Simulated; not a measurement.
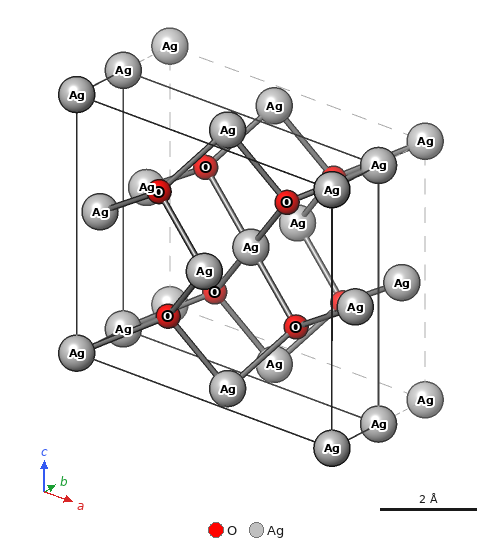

Ball-and-stick drawing of the structure, looking slightly off an axis. 1×2×1 cells are drawn; the solid outline is the conventional unit cell. Cell: a = 5.836 Å, b = 3.458 Å, c = 5.469 Å, α = 90.00°, β = 107.66°, γ = 90.00°.

What can be read from this drawing?

- The solid is AgO.
- The atoms follow space group P2_1/c (No. 14); the Bravais lattice is primitive monoclinic.
- The cell comprises 4 formula units: 4 Ag, 4 O.
- O is coordinated by three Ag in a trigonal pyramidal arrangement at about 2.0 to 2.1 Å. Ag takes two kinds of site: 2a with two O in a linear arrangement at about 2.1 Å; 2d with four O in a square planar arrangement at about 2.0 Å.
- The bonds build a three-dimensional framework.

The model is a structure as deposited in the Crystallography Open Database, scaled to 99.2 % of the listed volume; its atoms and cell weren't optimised. An electronic-structure calculation with the program was run on it.

Cost: the run behind this (8 atoms in its input) took 2.4 min (wall time) on one thread (processor not recorded). The program was a development build.
